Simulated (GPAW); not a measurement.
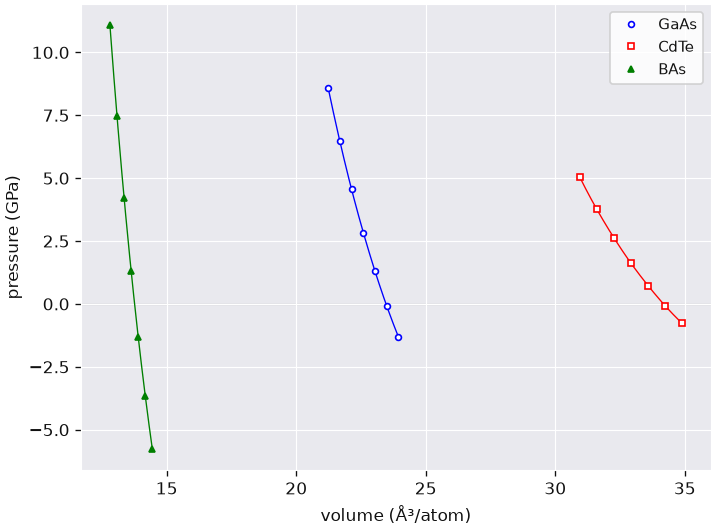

The picture above shows the pressure against volume, with one curve for each compound, for BAs, CdTe and GaAs (all in space group F-43m (No. 216)).

Method: PAW DFT in plane waves, on a grid or in atomic orbitals, no spin polarisation; energies at scaled volumes of the given cell, shape and fractions fixed, counted from the fit's minimum, third-order Birch-Murnaghan fit (GPAW 26.7.0). Level: revPBE with D3.

```tsv
setting	value
occupations	Fermi–Dirac
smearing width	0.05 eV
potentials	GPAW PAW data sets (gpaw data 1.2.1)
```

Settings that differ: GaAs: wave cutoff 600 eV, k mesh 8×8×8; CdTe: wave cutoff 600 eV, k mesh 6×6×6; BAs: wave cutoff 800 eV, k mesh 8×8×8.

Question: Order the curves by fitted equilibrium volume, smallest first.

Answer: BAs 13.771, GaAs 23.468, CdTe 34.191 Å³/atom.

Question: Order the curves by fitted bulk modulus, smallest first.

Answer: CdTe 39.1, GaAs 68.5, BAs 131.8 GPa.

Time and hardware: 3 timed runs behind this (revPBE+D3 equation of state; inputs of 2 atoms) needed 54 to 75 s of wall time each, on one thread of Arm Neoverse V1 or Arm Neoverse V2. The hosts were shared with other jobs, which can slow a run.
